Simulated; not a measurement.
Run report: BaTiO3, geometry relaxation

The run: geometry relaxation of BaTiO3 (5 atoms in the cell). Method and program: DFT LDA, scalar-relativistic, plane waves, PAW, no spin polarisation.

The structure derives from an entry of the Crystallography Open Database. The run did not end well. It belongs to a series of runs on one base structure; here: input fault: a relaxation cut at too few steps. Figures and captions count atoms from 1; the log counts them from 0 in places.

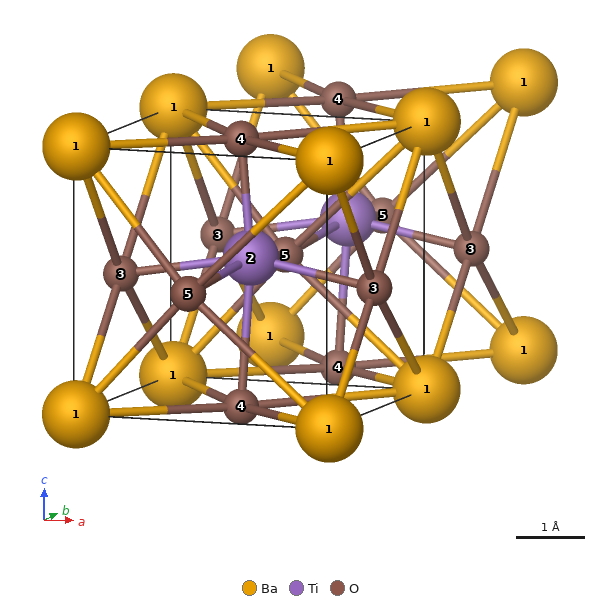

Figure 1. The starting structure (ball-and-stick view of the cell of the calculation, set on other vectors, repeated 1 × 2 × 1, seen slightly off an axis; atoms are numbered from 1 in the order of the input). An atom can appear more than once, as a periodic image.

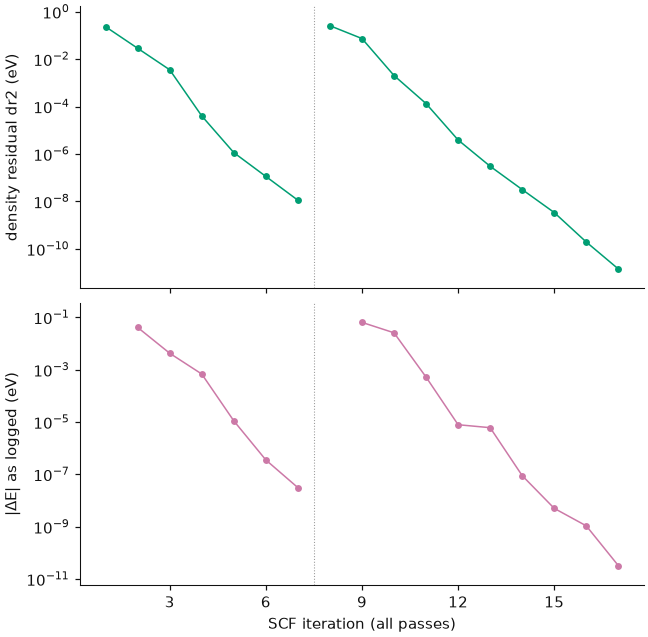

Figure 2. Convergence of the self-consistent field: density residual dr2 and size of the energy change against the SCF iteration. The dotted lines part the SCF passes of the relaxation: geometry steps, rejected trials and re-solves on a re-selected basis. The passes take 7 and 10 iterations.

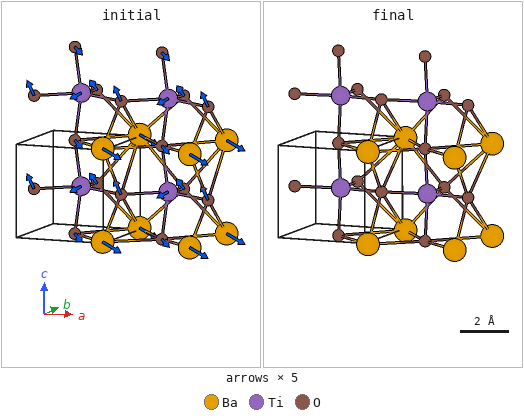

Figure 3. Before (left) and after (right) the relaxation, at one scale (ball-and-stick view of the cell of the calculation, repeated 2 × 1 × 2, seen slightly off an axis). The blue arrows give the displacements (without the part carried along by the change of the cell), magnified 5 times. The relaxation stopped without meeting its thresholds, so the last structure isn't shown to be converged. The largest move relative to the cell is that of Ba1, 0.19 Å. By element the largest moves are Ba 0.19 Å, O 0.15 Å, Ti 0.12 Å. The volume changes by −1.3 %, with a 4.004 → 3.978 Å (−0.6 %), b 4.004 → 4.022 Å (+0.4 %), c 4.004 → 3.961 Å (−1.1 %), β 89.9° → 90.1°, γ 89.9° → 89.3°. Distances before and after: Ba1–O4 3.013 → 2.740 Å, Ba1–O5 2.934 → 2.696 Å, Ba1–O3 3.002 → 3.097 Å, Ti2–O3 2.041 → 1.962 Å. Among the angles that change: Ti2–O3–Ti2 159.6° → 169.6°, O3–Ti2–O3 159.6° → 169.6°, Ba1–O5–Ti2 100.1° → 90.2°. The space group stays P1 (No. 1). After 1 geometry step the energy has fallen by 64.0 meV per atom. The largest force component goes from 1.7 to 0.79 eV/Å. The pressure goes from −5.52 to −2.37 GPa. (Atoms are counted from 1 in the order of the input.)

These pictures come from the run below.

**Input**
```yaml
crystal:
  lattice:
    - [2.8276681575, 1.6325549719, 2.317731608]
    - [-2.8276681575, 1.6325549719, 2.317731608]
    - [0.0, -3.2651099438, 2.317731608]
  atoms:
    - { symbol: Ba, position: [-0.0100742193, 0.0036607671, 0.0140354201] }
    - { symbol: Ti, position: [0.5163226505, 0.5381377369, 0.5017909047] }
    - { symbol: O, position: [0.4784988452, 0.4567842957, 1.0038430295] }
    - { symbol: O, position: [0.5073310973, 0.9814068025, 0.4668711374] }
    - { symbol: O, position: [1.0018513726, 0.4751605502, 0.4520320876] }
basis:
  ecutwfc: 420
kpoints:
  mp_grid: { grid: [6, 6, 6] }
hamiltonian:
  xc: lda
scf:
  occupations: { method: gaussian, width: 0.02 }
output:
  forces: true
  stress: true
  eigenvalues: true
relax:
  adjacent_minimum: "off"
  f_tol: 0.005
  max_steps: 2
  cell: { stress_tol: 0.05 }
```

Launched with:
```bash
dft run input.yaml --threads 1 --pin off --max-ram 2560MiB --backend cpu --events-out ev --progress --plain --runs-dir out
```

**Log**
```
Engine: dft, x86_64-unknown-linux-gnu
Pseudopotentials: kind: paw
Pseudopotential: Ba, paw, valence charge 10, recommended cutoff 420 eV (normal), Ba.paw
Pseudopotential: Ti, paw, valence charge 12, recommended cutoff 420 eV (normal), Ti.paw
Pseudopotential: O, paw, valence charge 6, recommended cutoff 420 eV (normal), O.paw
Functional definition: SPW92
  exchange = slater_x
  correlation = pw_c
Crystal: 5 atoms, lattice volume = 64.196 Å³
Basis set: ecut = 420 eV, 1237 PW (Γ)
Bands: 25, of which v1, the nominal top of the filled ones, is band 20 counted from 1 (19 counted from 0)
Symmetry: 1 space group operations
Space group: P1 (ITA 1), of the structure as read, at distance tolerance 4.0e-5 Å
k-points: 112 of 216 (time reversal used)
Non-local potential: Ba, projectors of the file, l = 0: 3, l = 1: 2, l = 2: 2, l = 3: 2
Non-local potential: Ti, projectors of the file, l = 0: 3, l = 1: 2, l = 2: 3, l = 3: 1
Non-local potential: O, projectors of the file, l = 0: 2, l = 1: 2, l = 2: 1
PAW form: soft (Blöchl's): semilocal exchange-correlation on the pseudo side does not see the compensation charge
PAW frozen core: Ba, regenerated for the run's functional, and the local potential with it (the file was generated under x = pbe(κ = 0.804, μ = 0.2195149727645171), c = pbe(β = 0.06672455060314922))
PAW frozen core: Ti, regenerated for the run's functional, and the local potential with it (the file was generated under x = pbe(κ = 0.804, μ = 0.2195149727645171), c = pbe(β = 0.06672455060314922))
PAW frozen core: O, regenerated for the run's functional, and the local potential with it (the file was generated under x = pbe(κ = 0.804, μ = 0.2195149727645171), c = pbe(β = 0.06672455060314922))
PAW one-centre angular grid: Ba, 194 points (default); XC on 64 Gauss nodes
PAW one-centre angular grid: Ti, 590 points (default); XC on 64 Gauss nodes
PAW one-centre angular grid: O, 110 points (default); XC on 64 Gauss nodes
Initial density: superposition of atomic densities (neutral atoms: chi_scale 0, normalization atom), corrected by the library's trained network
Initial wavefunctions: pseudopotential atomic-orbital guess
Functional: x = slater, c = lda
SCF iter   1: F=—  HF=-9904.096104 eV  |F-HF|=—  |Δ(HF+E_count)|=         —  Δρ=1.91e-2  dr2=2.31e-1  ethr=1.77e-3  ⟨swp⟩=6.6  Hψ=14347  notcnv=0
preconditioner: auto → Resta (q_TF=auto, 2.521 Å⁻¹)  ε∞=5.9  [insulator: Δε(μ)=1.741 eV  Ē_g=11.800 eV  σ=0.020 eV  W_gap=1.00  n_scr=18 (ndim 8)  ℏωp=26.2 eV  f_vac=0.000  D(μ)=0.00/eV (n_scr^D=0)  ε∞_Penn≈5.9]
SCF iter   2: F=—  HF=-9904.054882 eV  |F-HF|=—  |Δ(HF+E_count)|=   4.12e-2  Δρ=5.98e-3  dr2=2.85e-2  ethr=5.77e-4  ⟨swp⟩=2.9  Hψ=5555  notcnv=0  defer=112
SCF iter   3: F=—  HF=-9904.050632 eV  |F-HF|=—  |Δ(HF+E_count)|=   4.25e-3  Δρ=2.07e-3  dr2=3.54e-3  ethr=7.11e-5  ⟨swp⟩=2.0  Hψ=3871  notcnv=0  defer=112
SCF iter   4: F=—  HF=-9904.049949 eV  |F-HF|=—  |Δ(HF+E_count)|=   6.83e-4  Δρ=1.97e-4  dr2=4.01e-5  ethr=8.85e-6  ⟨swp⟩=2.0  Hψ=4885  notcnv=0  defer=112
SCF iter   5: F=—  HF=-9904.049938 eV  |F-HF|=—  |Δ(HF+E_count)|=   1.11e-5  Δρ=4.27e-5  dr2=1.14e-6  ethr=1.00e-7  ⟨swp⟩=2.1  Hψ=4238  notcnv=0  defer=112
SCF iter   6: F=—  HF=-9904.049938 eV  |F-HF|=—  |Δ(HF+E_count)|=   3.56e-7  Δρ=1.54e-5  dr2=1.13e-7  ethr=2.50e-10  ⟨swp⟩=10.8  Hψ=16091  notcnv=0
SCF iter   7: F=-9904.049938 eV  HF=-9904.049938 eV  |F-HF|=8.04e-9  |Δ(HF+E_count)|=   3.11e-8  Δρ=3.98e-6  dr2=1.12e-8  ethr=2.50e-10  ⟨swp⟩=4.0  Hψ=9965  notcnv=0
SCF 1 converged in 7 iterations: F = -9904.049938 eV  dr2 = 1.12e-8
  greatest PAW one-centre occupation: 0.999 electrons in one spin orbital (limit 2), on the Ti atom at site 1 (counted from 0), in its partial waves of l = 0
relax step   1: F+E_penalty+E_count = -9904.04993763 eV  Δ(F+E_penalty+E_count) = +0.000e0 eV  max|allowed force component| = 1.730e0 eV/Å  Δτ_max = 0.0000 Å  P = -5.518 GPa  Ω = 64.196 Å³  (7 SCF iters, dr2 threshold 1.00e-7 eV, accepted)
Crystal: 5 atoms, lattice volume = 63.363 Å³
Basis set: ecut = 420 eV, 1239 PW (Γ)
Initial density: handed on by an earlier stage of this run
Initial wavefunctions: those handed on with the density
iter 1 solved again at ethr=6.34e-4 eV; its pass at ethr=3.10e-3 eV (dr2=2.54e-1 eV) is discarded
SCF iter   1: F=—  HF=-9904.460632 eV  |F-HF|=—  |Δ(HF+E_count)|=         —  Δρ=1.99e-2  dr2=2.55e-1  ethr=6.34e-4  ⟨swp⟩=1.0  Hψ=15425  notcnv=0
preconditioner: auto → Resta (q_TF=auto, 2.527 Å⁻¹)  ε∞=5.7  [insulator: Δε(μ)=2.046 eV  Ē_g=12.141 eV  σ=0.020 eV  W_gap=1.00  n_scr=18 (ndim 8)  ℏωp=26.4 eV  f_vac=0.000  D(μ)=0.00/eV (n_scr^D=0)  ε∞_Penn≈5.7]
SCF iter   2: F=—  HF=-9904.396362 eV  |F-HF|=—  |Δ(HF+E_count)|=   6.43e-2  Δρ=9.77e-3  dr2=7.34e-2  ethr=6.34e-4  ⟨swp⟩=3.0  Hψ=4706  notcnv=0
SCF iter   3: F=—  HF=-9904.370672 eV  |F-HF|=—  |Δ(HF+E_count)|=   2.57e-2  Δρ=1.57e-3  dr2=2.03e-3  ethr=1.84e-4  ⟨swp⟩=2.2  Hψ=4735  notcnv=0
SCF iter   4: F=—  HF=-9904.370150 eV  |F-HF|=—  |Δ(HF+E_count)|=   5.22e-4  Δρ=4.75e-4  dr2=1.33e-4  ethr=5.09e-6  ⟨swp⟩=2.0  Hψ=5013  notcnv=0
SCF iter   5: F=—  HF=-9904.370142 eV  |F-HF|=—  |Δ(HF+E_count)|=   7.90e-6  Δρ=9.11e-5  dr2=3.89e-6  ethr=3.33e-7  ⟨swp⟩=2.5  Hψ=4380  notcnv=0
SCF iter   6: F=—  HF=-9904.370136 eV  |F-HF|=—  |Δ(HF+E_count)|=   6.09e-6  Δρ=2.42e-5  dr2=3.03e-7  ethr=9.73e-9  ⟨swp⟩=2.2  Hψ=4949  notcnv=0
SCF iter   7: F=—  HF=-9904.370136 eV  |F-HF|=—  |Δ(HF+E_count)|=   8.96e-8  Δρ=7.63e-6  dr2=3.16e-8  ethr=7.57e-10  ⟨swp⟩=2.0  Hψ=5013  notcnv=0
SCF iter   8: F=—  HF=-9904.370136 eV  |F-HF|=—  |Δ(HF+E_count)|=   5.03e-9  Δρ=2.49e-6  dr2=3.39e-9  ethr=7.91e-11  ⟨swp⟩=2.0  Hψ=4921  notcnv=0
SCF iter   9: F=—  HF=-9904.370136 eV  |F-HF|=—  |Δ(HF+E_count)|=   1.08e-9  Δρ=5.47e-7  dr2=1.94e-10  ethr=8.48e-12  ⟨swp⟩=2.0  Hψ=4825  notcnv=0
SCF iter  10: F=-9904.370136 eV  HF=-9904.370136 eV  |F-HF|=5.46e-12  |Δ(HF+E_count)|=  3.27e-11  Δρ=1.16e-7  dr2=1.42e-11  ethr=1.00e-12  ⟨swp⟩=5.5  Hψ=10571  notcnv=0
SCF 2 converged in 10 iterations: F = -9904.370136 eV  dr2 = 1.42e-11
relax step   2: F+E_penalty+E_count = -9904.37013571 eV  Δ(F+E_penalty+E_count) = -3.202e-1 eV  max|allowed force component| = 7.919e-1 eV/Å  Δτ_max = 0.1950 Å  P = -2.365 GPa  Ω = 63.363 Å³  energy of the carried Pulay correction = +3.980e-3 eV  (10 SCF iters, accepted)
Step failed. What follows is not a result of the run: it is the report of the last solve that finished, which converged after 10 SCF iterations.
Free energy (F): -9904.370136 eV
Harris-Foulkes:  -9904.370136 eV  (|F-HF|=5.46e-12)
Internal energy: -9904.370136 eV  (E = F + TS)
E sigma→0 (E₀):  -9904.370136 eV
Fermi energy:    11.104363 eV
--- Per-component energies (eV) ---
  E_band       = -142.662996
  E_kinetic    = 968.755407
  E_local      = -2117.681844  (includes V_loc(G=0)·N_el)
  E_nonlocal   = 216.801091
  E_hartree    = 824.677730
  E_xc         = -485.726826
  E_vxc        = -543.258463  (∫ρ·V_xc dr)
  E_paw        = -6495.503891  (= ΣΔE_a)
  E_vpaw       = -316.642146  (= ΣTr[D̂ρ^β])
  E_aug_tail   = 0.007520  (compensation charges beyond the density's cutoff)
  E_ewald      = -2816.598553
  E_core_change = 0.899230  (= ΣΔE_core)
  E_smearing   = -0.000000  (= −TS)
  E_closure    = 0.000000  (closes the sum)
  Σ components = -9904.370136   (vs F -9904.370136, Δ=0.00e0)
--- Forces (eV/Å), atoms counted from 1 ---
  atom   1  Ba    -0.04523412    -0.57552486    -0.79194752
  atom   2  Ti     0.43334668     0.15549438     0.31914675
  atom   3  O     -0.11822405    -0.04596196     0.12347947
  atom   4  O     -0.58290838     0.29137493     0.13977223
  atom   5  O      0.31306448     0.17458665     0.20955516
  max |Σ_I F_I| component: 4.46e-5 eV/Å
--- Stress (GPa, compression-positive) ---
       -1.939793      -1.721932      -1.777966
       -1.721932      -3.844041       0.943500
       -1.777966       0.943500      -3.622485
  P = ⅓ Tr σ = -3.1354 GPa (-31.354 kbar)
--- Band table (eV; the first three rows and the last of 112) ---
  k-point 0: bands = ["-45.5178", "-22.2093", "-22.0760", "-22.0714", "-14.4546", "-6.4983", "-5.8920", "-5.7522", "0.3795", "0.3929", "0.4340", "7.7355", "7.8453", "7.8597", "8.4498", "8.5067", "8.8817", "9.6014", "9.6604", "9.7288", "12.1025", "12.6372", "12.7058", "14.5441", "14.8352"]
  k-point 1: bands = ["-45.5175", "-22.2087", "-22.0871", "-22.0753", "-14.4198", "-6.5363", "-5.8587", "-5.7361", "0.4358", "0.4656", "0.4938", "7.3864", "7.6640", "7.7608", "8.2186", "8.3573", "8.7039", "9.1317", "9.4761", "9.6932", "12.5074", "12.6981", "12.8257", "14.7264", "15.2931"]
  k-point 2: bands = ["-45.5170", "-22.2073", "-22.1179", "-22.0740", "-14.3486", "-6.6985", "-5.8100", "-5.5762", "0.5150", "0.5487", "0.7110", "6.5325", "7.4343", "7.5156", "7.8528", "8.2242", "8.3216", "8.7138", "9.0997", "9.2937", "12.6132", "13.4249", "13.5103", "14.7187", "15.9813"]
  k-point 111: bands = ["-45.5148", "-22.2542", "-22.1274", "-22.1258", "-14.1575", "-5.7086", "-5.5672", "-5.5043", "-0.4001", "-0.3745", "-0.3115", "5.5853", "6.2518", "6.3604", "7.6607", "7.6651", "7.8209", "9.8968", "9.9236", "10.1062", "14.5444", "14.5652", "14.5778", "16.7050", "17.0419"]
End of that report.
Error: variable-cell relaxation did not converge after 2 steps: max|allowed force component| = 7.92e-1 eV/Å (threshold 5.0e-3), largest principal stress residual = 4.12e0 GPa on the free part of the cell (threshold 5.0e-2). Raise `relax.max_steps` over both its present limit and 2, loosen the thresholds, or start from a cell closer to the target (`relax.cell.p_target` or `relax.cell.sigma_target`). Where this run's directory can be resumed (`checkpoint.write`), a resume goes on for up to `relax.max_steps` more
```

**Trajectory as extended XYZ (Å, eV, eV/Å), 2 frames, from step=1 to step=2**
```
5
Lattice="2.8277 1.6326 2.3177 -2.8277 1.6326 2.3177 0.0000 -3.2651 2.3177" Properties=species:S:1:pos:R:3:forces:R:3 step=1 energy=-9904.04994 pressure_GPa=-5.52
Ba   -0.0388   -0.0563    0.0177    0.1878   0.6956   0.0535
Ti   -0.0617    0.0831    3.6070    0.7896  -0.4714  -1.1629
O     0.0614   -1.7508    4.4944   -0.2799   1.7299   0.1544
O    -1.3405    0.9061    4.5326    0.2663  -0.9277   0.2310
O     1.4893    0.9354    4.4710   -0.9639  -1.0264   0.7240
5
Lattice="2.7961 1.6367 2.3087 -2.8267 1.6452 2.3401 -0.0080 -3.2321 2.2893" Properties=species:S:1:pos:R:3:forces:R:3 step=2 energy=-9904.37014 pressure_GPa=-2.37
Ba   -0.0099    0.1224    0.0906   -0.0452  -0.5755  -0.7919
Ti   -0.0720    0.0810    3.4798    0.4333   0.1555   0.3191
O     0.0274   -1.5984    4.4886   -0.1182  -0.0460   0.1235
O    -1.3208    0.8041    4.5263   -0.5829   0.2914   0.1398
O     1.3890    0.8303    4.5001    0.3131   0.1746   0.2096
```

**Outcome**

| quantity | value |
| --- | --- |
| outcome | not converged |
| space group (tolerance 0.01 Å) | P1 (1) |
| final cell | a = 3.978 Å, b = 4.022 Å, c = 3.961 Å, α = 89.78°, β = 90.10°, γ = 89.31° |
| hardware | 1 thread of Intel Xeon (Granite Rapids), 192 GiB of memory available, shared host |
| wall time | 24 s |
| peak memory | 0.51 GiB |

**What went wrong**

The run did not converge: “variable-cell relaxation did not converge after 2 steps: max|allowed force component| = 7.92e-1 eV/Å (threshold 5.0e-3), largest principal stress residual = 4.12e0 GPa on the free part of the cell (threshold 5.0e-2). Raise `relax.max_steps` over both its present limit and 2, loosen the thresholds, or start from a cell closer to the target (`relax.cell.p_target` or `relax.cell.sigma_target`) …” Its last values aren't those of a finished run.
